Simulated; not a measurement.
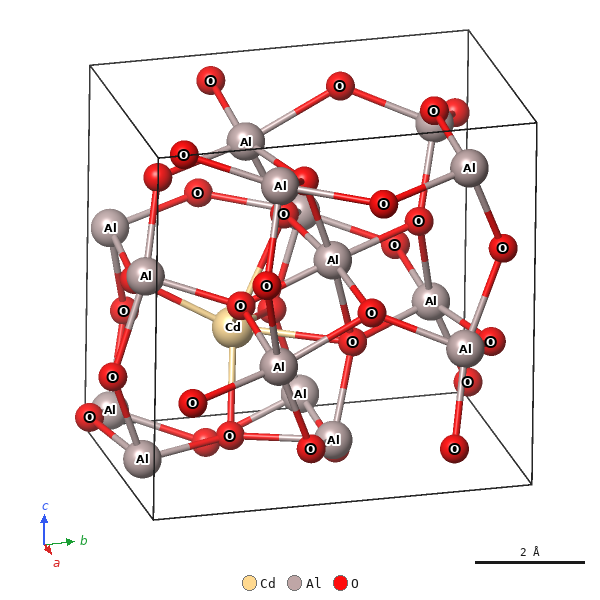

Structure drawing (ball-and-stick), viewed slightly off an axis. Thin lines show the supercell, with boundary atoms drawn in all their periodic places. The host is Al2O3, in a cell of 40 sites, and the cell carries a charge of -1.

Where does the cell differ from the host, and how?

Answer. Cadmium on an aluminium site (a substitutional impurity). It is bonded to six O at about 2.0 to 2.3 Å. Some metal-metal contacts may not be counted.

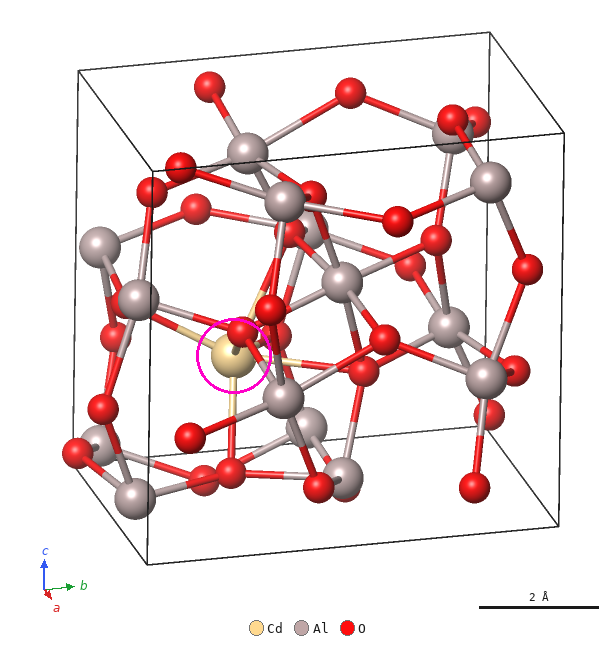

The same cell with a ring at the defect's site.

The atoms were relaxed in the host's cell with the program, DFT PBEsol, scalar-relativistic, plane waves, PAW.

Run time: the PBEsol relaxation behind this (40 atoms in its input) took 14 s (wall time) on 8 threads of Arm Neoverse V2, with a peak memory of 0.71 GiB. The machine was shared with other jobs. The program was a development build.
